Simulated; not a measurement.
# Single-point calculation, with input and output: TaN (part 2 of 2)

Continued. System: TaN (slab, 18 atoms in the cell). Method: DFT r2SCAN, scalar-relativistic, plane waves, PAW, no spin polarisation; cutoff 500 eV, 12×7×1 k-mesh, Gaussian smearing of 0.1 eV. The structure derives from an entry of the Crystallography Open Database. It belongs to a series of runs on one base structure; here: (1 0 0) slab cut from the bulk.

Geometry of the input (Å; fractional positions):
```
2.9104  0.0000  0.0000
0.0000  5.1996  0.0000
0.0000  0.0000  27.5400
N  0.0000  0.3038  0.2723
Ta 0.5000  0.0000  0.2820
Ta 0.0000  0.5000  0.3365
N  0.0000  0.8924  0.3365
Ta 0.5000  0.0000  0.3910
N  0.0000  0.3038  0.4007
N  0.0000  0.8038  0.4358
Ta 0.5000  0.5000  0.4455
Ta 0.0000  0.0000  0.5000
N  0.0000  0.3924  0.5000
Ta 0.5000  0.5000  0.5545
N  0.0000  0.8038  0.5642
N  0.0000  0.3038  0.5993
Ta 0.5000  0.0000  0.6090
Ta 0.0000  0.5000  0.6635
N  0.0000  0.8924  0.6635
Ta 0.5000  0.0000  0.7180
N  0.0000  0.3038  0.7277
```

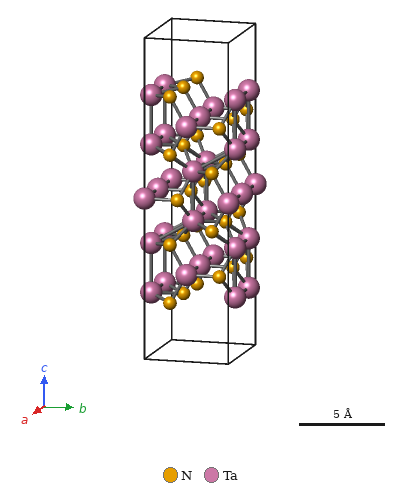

*The input geometry (ball-and-stick view of the 2 × 1 repeat of the cell, with the vacuum cut short, seen slightly off an axis). An atom can appear more than once, as a periodic image.*

What the program printed, continued
```
SCF iter   1: F=—  HF=-92978.021219 eV  |F-HF|=—  |Δ(HF+E_count)|=         —  Δρ=1.01e-2  dr2=1.35e0  dr2_τ=1.24e0  ethr=1.77e-3  p=0.000 e·Å  D=9.19e-14 V/Å  ΔV_dip=-0.00 eV  dr2_dipole=4.29e-6  V_vac-E_F(+/−)=4.99/4.99 eV  ⟨swp⟩=9.0  Hψ=14493  notcnv=0  defer=6
efield: sawtooth ramp at fractional position 0.9800 (placed from the atoms, in the widest stretch of the axis that holds none; the zero of the levels goes with the place), width 0.0400; the density the first Hamiltonian is built on has a dipole p = 0.000 e·Å; the dipole correction subtracts the counter field D = 9.19e-14 V/Å, which shifts the + side's vacuum level by -0.00 eV against the − side's; the planar-averaged density in the ramp window peaks in size at 3.5e-5 e/Å³
preconditioner: auto → LDOS  [metal: Δε(μ)=0.015 eV  Ē_g=9.364 eV  σ=0.100 eV  W_gap=0.08  n_scr=68 (ndim 8)  ℏωp=17.3 eV  f_vac=0.443  D(μ)=9.18/eV (n_scr^D=42)  β→1.0]
SCF iter   2: F=—  HF=-92978.580339 eV  |F-HF|=—  |Δ(HF+E_count)|=   5.59e-1  Δρ=5.84e-3  dr2=2.48e-1  dr2_τ=1.97e-2  ethr=8.35e-4  p=-0.000 e·Å  D=-8.90e-6 V/Å  ΔV_dip=0.00 eV  dr2_dipole=2.07e-8  V_vac-E_F(+/−)=4.66/4.66 eV  ⟨swp⟩=3.1  Hψ=4713  notcnv=0  defer=304
SCF iter   3: F=—  HF=-92978.583379 eV  |F-HF|=—  |Δ(HF+E_count)|=   3.04e-3  Δρ=3.57e-3  dr2=9.40e-2  dr2_τ=1.08e-2  ethr=1.53e-4  p=-0.000 e·Å  D=-7.04e-6 V/Å  ΔV_dip=0.00 eV  dr2_dipole=3.00e-7  V_vac-E_F(+/−)=4.70/4.70 eV  ⟨swp⟩=2.6  Hψ=4462  notcnv=0  defer=304
SCF iter   4: F=—  HF=-92978.570402 eV  |F-HF|=—  |Δ(HF+E_count)|=   1.30e-2  Δρ=1.19e-3  dr2=1.96e-2  dr2_τ=1.16e-3  ethr=5.80e-5  p=-0.000 e·Å  D=-6.58e-6 V/Å  ΔV_dip=0.00 eV  dr2_dipole=4.21e-7  V_vac-E_F(+/−)=4.69/4.69 eV  ⟨swp⟩=2.6  Hψ=3774  notcnv=0  defer=304
SCF iter   5: F=—  HF=-92978.569772 eV  |F-HF|=—  |Δ(HF+E_count)|=   6.30e-4  Δρ=7.34e-4  dr2=5.52e-3  dr2_τ=8.30e-5  ethr=1.21e-5  p=-0.000 e·Å  D=-4.92e-6 V/Å  ΔV_dip=0.00 eV  dr2_dipole=9.74e-8  V_vac-E_F(+/−)=4.68/4.68 eV  ⟨swp⟩=2.0  Hψ=3456  notcnv=0  defer=304
SCF iter   6: F=—  HF=-92978.571365 eV  |F-HF|=—  |Δ(HF+E_count)|=   1.59e-3  Δρ=4.06e-4  dr2=8.39e-4  dr2_τ=4.11e-5  ethr=3.40e-6  p=-0.000 e·Å  D=-2.11e-6 V/Å  ΔV_dip=0.00 eV  dr2_dipole=2.98e-9  V_vac-E_F(+/−)=4.70/4.70 eV  ⟨swp⟩=2.1  Hψ=3276  notcnv=0  defer=304
SCF iter   7: F=—  HF=-92978.572335 eV  |F-HF|=—  |Δ(HF+E_count)|=   9.70e-4  Δρ=2.21e-4  dr2=1.47e-4  dr2_τ=1.43e-5  ethr=5.18e-7  p=-0.000 e·Å  D=-3.55e-7 V/Å  ΔV_dip=0.00 eV  dr2_dipole=1.42e-9  V_vac-E_F(+/−)=4.71/4.71 eV  ⟨swp⟩=2.9  Hψ=4219  notcnv=0  defer=304
SCF iter   8: F=—  HF=-92978.572664 eV  |F-HF|=—  |Δ(HF+E_count)|=   3.29e-4  Δρ=1.25e-4  dr2=4.57e-5  dr2_τ=4.43e-6  ethr=9.10e-8  p=0.000 e·Å  D=1.00e-7 V/Å  ΔV_dip=-0.00 eV  dr2_dipole=1.12e-9  V_vac-E_F(+/−)=4.72/4.72 eV  ⟨swp⟩=3.1  Hψ=4838  notcnv=0  defer=304
SCF iter   9: F=—  HF=-92978.573027 eV  |F-HF|=—  |Δ(HF+E_count)|=   3.63e-4  Δρ=5.33e-5  dr2=1.07e-5  dr2_τ=7.61e-7  ethr=2.82e-8  p=0.000 e·Å  D=2.01e-7 V/Å  ΔV_dip=-0.00 eV  dr2_dipole=7.80e-11  V_vac-E_F(+/−)=4.72/4.72 eV  ⟨swp⟩=2.9  Hψ=4691  notcnv=0  defer=304
SCF iter  10: F=—  HF=-92978.573053 eV  |F-HF|=—  |Δ(HF+E_count)|=   2.68e-5  Δρ=2.25e-5  dr2=1.89e-6  dr2_τ=1.42e-7  ethr=6.60e-9  p=0.000 e·Å  D=1.61e-7 V/Å  ΔV_dip=-0.00 eV  dr2_dipole=3.45e-11  V_vac-E_F(+/−)=4.72/4.72 eV  ⟨swp⟩=2.9  Hψ=4576  notcnv=0  defer=304
SCF iter  11: F=—  HF=-92978.573058 eV  |F-HF|=—  |Δ(HF+E_count)|=   4.55e-6  Δρ=9.10e-6  dr2=2.38e-7  dr2_τ=2.13e-8  ethr=1.17e-9  p=0.000 e·Å  D=9.38e-8 V/Å  ΔV_dip=-0.00 eV  dr2_dipole=2.11e-13  V_vac-E_F(+/−)=4.72/4.72 eV  ⟨swp⟩=2.9  Hψ=4594  notcnv=0  defer=304
SCF iter  12: F=-92978.573059 eV  HF=-92978.573059 eV  |F-HF|=7.80e-8  |Δ(HF+E_count)|=   6.06e-7  Δρ=3.49e-6  dr2=4.75e-8  dr2_τ=4.96e-9  ethr=6.17e-11  p=0.000 e·Å  D=4.89e-8 V/Å  ΔV_dip=-0.00 eV  dr2_dipole=3.91e-15  V_vac-E_F(+/−)=4.72/4.72 eV  ⟨swp⟩=24.6  Hψ=27522  notcnv=0
SCF 1 converged in 12 iterations: F = -92978.573059 eV  dr2 = 4.75e-8
  greatest PAW one-centre occupation: 0.998 electrons in one spin orbital (limit 2), on the Ta atom at site 14 (counted from 0), in its partial waves of l = 0
WARN: The output density's exchange-correlation potential varies sharply where the density is thin. Do not read a vacuum level from v_tot or v_xc, or from such a field of the output density. On a cell that repeats whose density bears no net charge and no dipole along the vacuum's axis use v_es (v_loc + v_h of the components); under efield.dipole_correction with no amplitude use v_es + v_field, which holds any external_charges[].barrier, or the levels of the report's work_function block, which leave it out; under a non-zero efield.amplitude the vacuum is tilted and has no level; on a cell that repeats and bears such a dipole with no correction it is tilted too, and efield.dipole_correction with no amplitude gives each side of its ramp a level where efield: is served; in a cell that repeats whose density bears a net charge (total_charge, or a fill off its count) it is curved and has none; of a slab under crystal.periodic whose density bears no net charge use v_es, which has a level on each side, short of where the two are joined; of another it falls or rises all the way out and has none; of a slab beside external_charges read slab_vacuum_level instead, which it has where they leave it neutral. The grid or the basis barely resolves most such structure, and the values can differ between equally converged runs; as a rule a tighter scf.convergence.dr2_threshold does not remove it. Where the density itself ripples (under the LDA too) a higher basis.ecutwfc lessens it. The files hold the spikes' plane waves up to the density's cutoff. Files: v_tot_of_output_density and the like, and their columns of v_z.tsv (output.write_potential); v_xc_of_output_density and the like, and their columns of v_comp_z.tsv (output.write_potential_components). Measured: with its Gaussian average of σ = 0.25 Å subtracted twice, the exchange-correlation potential is over 0.1 eV at 3525 of the grid points where the equally averaged density (valence and model cores) is under 1e-3 e/Å³, and 2.67 eV at the most among them, at an averaged density of 2.1e-8 e/Å³. The input density's (outcome.potential() and, of a run that writes arrays, v_tot and v_xc) is over 0.1 eV, so measured, at 271 points of its own thin density, 0.246 eV at the most. See output.write_potential in the manual, Limitations
SCF converged after 12 iterations
Free energy (F): -92978.573059 eV
Harris-Foulkes:  -92978.573059 eV  (|F-HF|=7.80e-8)
Internal energy: -92978.526075 eV  (E = F + TS)
E sigma→0 (E₀):  -92978.549567 eV
Entropy (-TS):   -0.046983 eV (-2.610 meV/atom)
Fermi energy:    6.969519 eV
Dipole field:    D = -0.000000 V/Å  (p = -0.000000 e·Å, saw-weighted, corrected)
Work function:   Φ+ = 4.7239 eV   Φ− = 4.7239 eV
Levels:          The Fermi level and band energies are counted from a zero that moves with the ramp; work functions are not
--- Per-component energies (eV) ---
  E_band       = -2733.088351
  E_kinetic    = 4483.033419
  E_local      = -191906.275183  (includes V_loc(G=0)·N_el)
  E_nonlocal   = 537.630884
  E_hartree    = 94014.106245
  E_xc         = -2377.053520
  E_vxc        = -2757.718723  (∫ρ·V_xc dr)
  E_paw        = -76966.733787  (= ΣΔE_a)
  E_vpaw       = -1261.488670  (= ΣTr[D̂ρ^β])
  E_aug_tail   = 0.000886  (compensation charges beyond the density's cutoff)
  E_vtau       = 143.493571  (kinetic-family band-sum trace: ∫τ·v_τ [+ j·A + Jᵃ·Aᵃ] dr)
  E_efield     = 0.000000  (sawtooth field / dipole correction)
  E_vefield    = 0.000000  (∫n·V_field dr)
  E_ewald      = 79243.837585
  E_core_change = -7.072604  (= ΣΔE_core)
  E_smearing   = -0.046983  (= −TS)
  E_closure    = -0.000000  (closes the sum)
  Σ components = -92978.573059   (vs F -92978.573059, Δ=0.00e0)
--- Forces (eV/Å), atoms counted from 1 ---
  atom   1  N      0.00000000    -2.43189983     1.33141156
  atom   2  Ta     0.00000000     3.97876869     1.01285306
  atom   3  Ta     0.00000000    -0.75506611    -1.92417532
  atom   4  N      0.00000000    -0.52991313    -0.29665703
  atom   5  Ta     0.00000000    -0.33328000    -0.25362328
  atom   6  N      0.00000000     0.05600564     0.03448422
  atom   7  N      0.00000000     0.02224397     0.20731915
  atom   8  Ta     0.00000000    -0.00621039    -0.15309830
  atom   9  Ta     0.00000000     0.04109022    -0.00000006
  atom  10  N      0.00000000    -0.04256840    -0.00000057
  atom  11  Ta     0.00000000    -0.00621037     0.15309841
  atom  12  N      0.00000000     0.02224417    -0.20731890
  atom  13  N      0.00000000     0.05600531    -0.03448391
  atom  14  Ta     0.00000000    -0.33327992     0.25362328
  atom  15  Ta     0.00000000    -0.75506616     1.92417511
  atom  16  N      0.00000000    -0.52991323     0.29665681
  atom  17  Ta     0.00000000     3.97876862    -1.01285308
  atom  18  N      0.00000000    -2.43189988    -1.33141134
  max |Σ_I F_I| component: 1.81e-4 eV/Å
--- Stress (GPa, compression-positive) ---
       -2.512870       0.000000       0.000000
        0.000000      -5.258135      -0.000000
        0.000000      -0.000000      -2.996736
  P = ⅓ Tr σ = -3.5892 GPa (-35.892 kbar)
--- Band table (eV; the first three rows and the last of 28) ---
  k-point 0: bands = ["-63.9679", "-63.9525", "-63.8720", "-63.8714", "-63.5028", "-63.5028", "-63.3261", "-63.0347", "-63.0347", "-30.1716", "-30.1227", "-30.1005", "-29.9582", "-29.9077", "-29.7588", "-29.7015", "-29.6532", "-29.5681", "-29.5340", "-29.5079", "-29.4852", "-29.4326", "-29.4286", "-29.3657", "-29.3631", "-29.3470", "-29.3439", "-29.0601", "-29.0566", "-28.9881", "-28.9859", "-28.9295", "-28.9295", "-28.7230", "-28.4655", "-28.4655", "-11.7906", "-11.2791", "-10.3561", "-9.8724", "-9.4921", "-9.3980", "-9.3303", "-7.7402", "-7.7385", "-2.0823", "-1.7270", "-0.8427", "-0.7103", "-0.1790", "0.1325", "0.6640", "0.8349", "0.8958", "1.3423", "1.3763", "1.4182", "1.4687", "1.6335", "1.8177", "2.0428", "2.2933", "2.4698", "2.5678", "2.6950", "2.9179", "2.9994", "3.0394", "3.5533", "3.5540", "3.5557", "3.8618", "3.8847", "4.4295", "4.7275", "4.9915", "5.0002", "5.1238", "5.6770", "6.2894", "6.6634", "6.7029", "6.9039", "7.8080", "8.2248", "8.3315", "8.3951", "8.4746", "8.5484", "8.7956", "8.9729", "9.3153", "9.3801", "9.5885", "9.7352", "9.9113", "9.9244", "10.0919", "10.1653"]
  k-point 1: bands = ["-63.9674", "-63.9519", "-63.8725", "-63.8720", "-63.5028", "-63.5028", "-63.3261", "-63.0347", "-63.0347", "-30.1600", "-30.1196", "-30.1097", "-29.9644", "-29.9075", "-29.7635", "-29.6952", "-29.6501", "-29.5660", "-29.5316", "-29.5042", "-29.4852", "-29.4345", "-29.4310", "-29.3624", "-29.3607", "-29.3558", "-29.3423", "-29.0633", "-29.0609", "-28.9889", "-28.9864", "-28.9292", "-28.9292", "-28.7233", "-28.4659", "-28.4659", "-11.6959", "-11.2003", "-10.3357", "-9.8660", "-9.5533", "-9.4272", "-9.4175", "-7.7597", "-7.7586", "-2.0004", "-1.6496", "-0.9146", "-0.7944", "-0.1960", "-0.0520", "0.3048", "0.6868", "1.0330", "1.3631", "1.4094", "1.4346", "1.4802", "1.6861", "1.8138", "2.0511", "2.2694", "2.5475", "2.6417", "2.8912", "2.9109", "2.9110", "3.1050", "3.4286", "3.5344", "3.5777", "3.9168", "3.9540", "4.4719", "4.5471", "4.9632", "4.9692", "5.0744", "5.6250", "6.2410", "6.5446", "6.8552", "6.9494", "8.0367", "8.3529", "8.3715", "8.5638", "8.5891", "8.8355", "8.8660", "8.9410", "9.1061", "9.3688", "9.4208", "9.9729", "9.9952", "10.0079", "10.0993", "10.2162"]
  k-point 2: bands = ["-63.9662", "-63.9505", "-63.8736", "-63.8734", "-63.5027", "-63.5027", "-63.3262", "-63.0348", "-63.0348", "-30.1601", "-30.1138", "-30.1022", "-29.9746", "-29.8928", "-29.7779", "-29.7036", "-29.6425", "-29.5608", "-29.5256", "-29.4949", "-29.4831", "-29.4389", "-29.4368", "-29.3765", "-29.3535", "-29.3494", "-29.3378", "-29.0764", "-29.0752", "-28.9868", "-28.9843", "-28.9287", "-28.9287", "-28.7240", "-28.4668", "-28.4668", "-11.4307", "-10.9793", "-10.3586", "-9.9269", "-9.6936", "-9.5758", "-9.4691", "-7.8084", "-7.8079", "-1.7980", "-1.4654", "-1.0604", "-0.9898", "-0.4609", "-0.2899", "-0.0340", "0.4861", "0.7996", "1.3632", "1.4832", "1.4849", "1.5498", "1.8271", "1.8682", "2.1198", "2.6008", "2.6080", "2.6530", "2.6943", "2.9929", "3.1070", "3.1116", "3.2532", "3.5239", "3.6093", "3.9734", "4.0433", "4.2893", "4.5449", "4.9014", "4.9033", "4.9755", "5.4427", "5.9952", "6.1749", "7.1310", "7.1606", "8.3946", "8.5135", "8.7730", "8.8443", "8.8963", "9.0092", "9.0524", "9.3061", "9.4311", "9.4834", "9.6705", "9.8877", "10.0901", "10.1244", "10.1833", "10.3216"]
  k-point 27: bands = ["-63.9184", "-63.9031", "-63.8279", "-63.8279", "-63.4574", "-63.4574", "-63.2821", "-62.9906", "-62.9906", "-30.4203", "-30.3380", "-30.2824", "-30.2794", "-30.0008", "-29.9479", "-29.9147", "-29.8246", "-29.7175", "-29.7174", "-29.6891", "-29.6606", "-29.6396", "-29.5322", "-29.4083", "-29.3774", "-29.3732", "-29.3213", "-29.3170", "-29.2531", "-29.2530", "-29.1135", "-29.1130", "-29.0247", "-29.0245", "-28.9391", "-28.9391", "-10.1843", "-9.9576", "-9.9106", "-9.7014", "-9.5283", "-9.4091", "-9.3897", "-7.3320", "-7.3319", "-1.5681", "-1.2507", "-1.0864", "-0.6459", "-0.5543", "-0.5052", "-0.2607", "-0.2196", "-0.0413", "-0.0302", "0.0605", "0.1141", "0.2141", "0.8557", "1.1361", "1.7240", "1.7620", "2.2530", "2.3109", "2.3212", "2.3967", "2.8678", "3.0412", "3.7332", "3.7879", "4.1802", "4.5301", "4.8034", "5.1398", "5.1435", "5.2827", "5.5951", "5.9821", "6.4415", "6.5908", "6.7115", "6.9881", "6.9998", "8.4793", "8.7070", "9.2328", "9.2965", "9.3987", "9.6923", "9.8701", "10.2437", "10.3041", "10.5637", "10.6120", "10.7053", "10.9468", "11.1713", "11.1754", "11.2000"]
```

Key numbers

| quantity | value |
| --- | --- |
| outcome | converged |
| electrons treated | 162 |
| free energy | −92978.5731 eV |
| work function, top face | 4.72 eV |
| work function, bottom face | 4.72 eV |
| Fermi energy | 6.970 eV |
| gap on the k-point mesh | none (metallic) |
| work function (upper face) | 4.72 eV |
| largest force (length of the vector) | 4.106 eV/Å |
| hardware | 2 threads of Arm Neoverse V1, 24 GiB of memory available, shared host |
| wall time | 4.2 min (CPU time 8.3 min) |
| peak memory | 2 GiB |

Warnings of the run: the exchange-correlation potential is rough where the density is thin. Spin–orbit coupling is left out, which matters for Ta.
